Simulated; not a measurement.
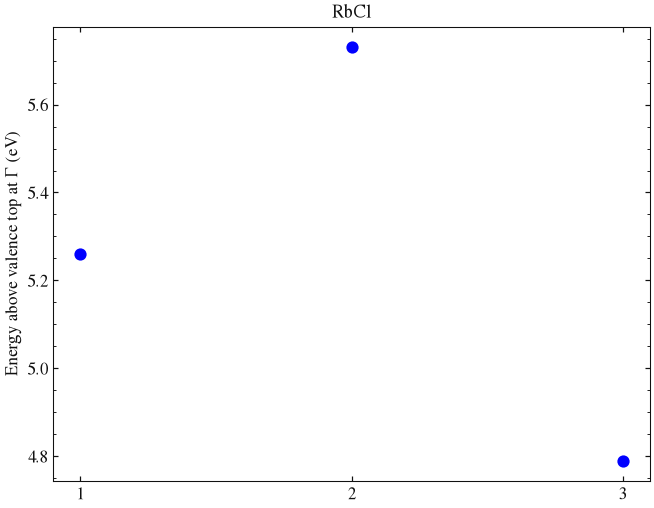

Lowest conduction level at Γ, counted from the valence-band top at Γ, by several methods on one cell of rocksalt RbCl, space group Fm-3m, 2 atoms in the primitive cell, volume scaled by a factor 0.94; cubic a = 6.414 Å. All runs are without spin-orbit coupling and carry no moments.

> Which column is which method? They are LDA, PBE and revPBE-LDA.

1 is PBE; 2 is revPBE-LDA; 3 is LDA.

| method | program | Γ (eV) |
| --- | --- | --- |
| LDA | LAPW | 4.79 |
| PBE | LAPW | 5.26 |
| revPBE-LDA | LAPW | 5.73 |

Settings. LDA: all-electron LAPW, 7×7×7 k mesh, Fermi-Dirac smearing of 0.05 eV. PBE: all-electron LAPW, 7×7×7 k mesh, Fermi-Dirac smearing of 0.05 eV. revPBE-LDA: all-electron LAPW, 7×7×7 k mesh, fixed occupations.

These are three of the 4 methods that were run on this cell. LDA, GGA and most meta-GGA functionals understate gaps.

Time and hardware: 3 timed runs behind this (inputs of 2 atoms) took 3.2 to 4 s of wall time each, on one thread of various Arm Neoverse and Intel Xeon processors. The hosts were shared, so the times are rough. The program was a development build.
